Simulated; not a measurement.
Here is a crystal structure:

```yaml
crystal:
  lattice:
    - [5.31024, 0.00000, 0.00000]
    - [0.00000, 5.72402, 0.00000]
    - [0.00000, 0.00000, 3.90120]
  atoms:
    - { symbol: Ta, position: [0.00000, 0.00000, 0.00000] }
    - { symbol: F, position: [0.25000, 0.25000, 0.00000] }
    - { symbol: F, position: [0.75000, 0.25000, 0.00000] }
    - { symbol: F, position: [0.00000, 0.00000, 0.50000] }
    - { symbol: Ta, position: [0.50000, 0.50000, 0.00000] }
    - { symbol: F, position: [0.75000, 0.75000, 0.00000] }
    - { symbol: F, position: [0.25000, 0.75000, 0.00000] }
    - { symbol: F, position: [0.50000, 0.50000, 0.50000] }
```

Q: Characterise the structure given above.

A: The compound is TaF$_{3}$. It is base-centred orthorhombic, space group Cmmm (No. 65). One cell contains 2 Ta, 6 F, 8 atoms in all. About every Ta there are six F in an octahedral arrangement at 1.95 Å. Each F has two Ta in a linear arrangement at 1.95 Å. The bonds build a three-dimensional framework.

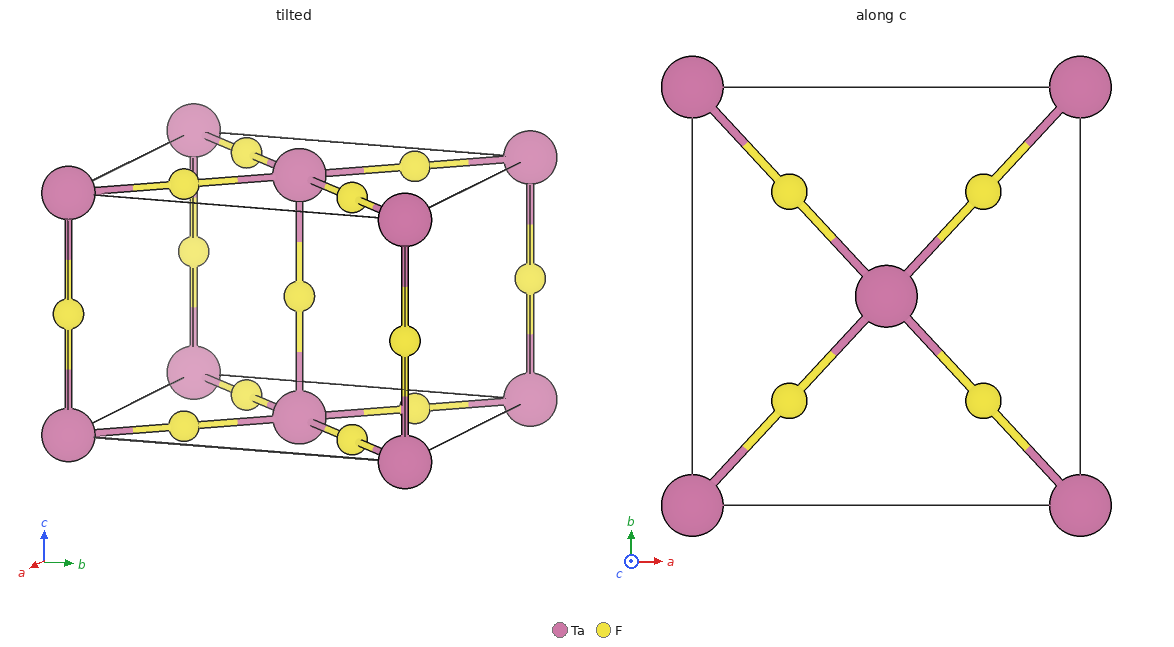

Ball-and-stick drawing of the structure, looking slightly off an axis and along the c axis. The edges of the conventional unit cell are marked. Colours: tantalum pink, fluorine yellow.

It goes back to a structure as deposited in the Crystallography Open Database. The cell was then strained or its atoms displaced on purpose. It was run through an electronic-structure code as a DFT input.

At this level of theory the run's own cell isn't at rest (compressed, at 25 GPa), so its distances can differ from those at equilibrium, the more so the softer the solid.

Timing: a run of the PBE single point behind this (4 atoms in its input) needed 26 s on one thread of Arm Neoverse V2, with a peak memory of 0.51 GiB. Command: `dft run input.yaml --threads 1 --pin off --max-ram 2560MiB --backend cpu --events-out ev --progress --plain --runs-dir out`. The host was shared, so the time is rough. The program was a development build.
